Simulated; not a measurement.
System: CeIn₅Co, space group P4/mmm, 7 atoms in the cell.

```
Ce In Co
1.0
     4.62935    0.00000    0.00000
     0.00000    4.62935    0.00000
     0.00000    0.00000    7.58646
Ce In Co
1 5 1
Direct
  0.00000 0.00000 0.00000
  0.00000 0.50000 0.31030
  0.50000 0.00000 0.31030
  0.00000 0.50000 0.68970
  0.50000 0.00000 0.68970
  0.50000 0.50000 0.00000
  0.00000 0.00000 0.50000
```

Computed with an electronic-structure code: DFT with PBE, PAW plane waves, spin-polarised, 5×5×3 k mesh, 420 eV cutoff, Fermi-Dirac smearing of 0.1 eV.

What Bader charges does it give?

The Bader charges are Ce +1.11 e, In from −0.40 to −0.06 e and Co −0.47 e. Summed over the cell, Ce gives up most (1.1 e) and In takes most (0.6 e). The charges of the In atoms differ by up to 0.34 e, so they sit on unlike sites. In has the largest basins, 24.7 Å³ on average, and Co the smallest, 16.5 Å³.

The run may have settled in a state above the lowest, so this need not be the ground state.

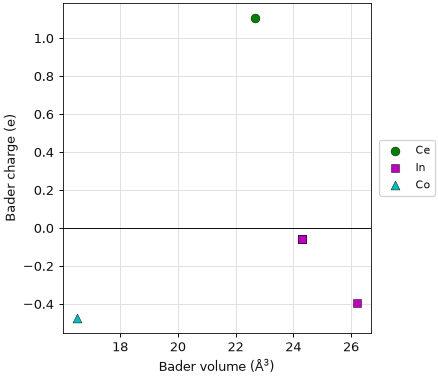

Bader charges of the atoms (positive: electrons lost), against the volumes of their basins.

Timing: the run behind this (7 atoms in its input) took 72 s (wall time) on one thread (processor not recorded). The program was a development build.
